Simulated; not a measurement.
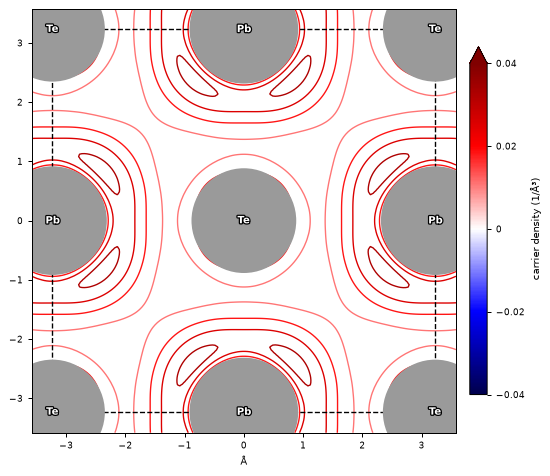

Figure. TePb. Where the extra electron sits when 0.5 electron is added to the 2-atom cell of the calculation (uniform compensating background, atoms fixed); the change of density for each carrier, counted positive where the carrier is: a map on the (100) plane of the conventional cell, with grey discs over the atomic cores. Cores are masked to 0.9 Å (Te) and 0.9 Å (Pb).

Space group Fm-3m.

Computed with DFT r2SCAN, scalar-relativistic, plane waves, PAW.

The plotted fields are those of the smooth pseudo-waves, so they aren't physical inside the PAW spheres.

Describe the change of density.

Summed over atomic cells sized by the Bader volumes, the added electron divides as Pb about 55 % and Te about 45 %; the most favoured element is Pb, which fills 40 % of the volume. Over the whole cell, outside the cores, it is densest 1.2 Å from a lead nucleus. The counter-flow of charge adds up to under 0.1 e for each carrier. These are shares of the net change, screening included; the states that take the carrier can be more concentrated. This is very heavy doping, far beyond the dilute limit.

Run times: 23 s (electron) and 24 s (base cell), on 1 thread of Arm Neoverse N1 (shared host).
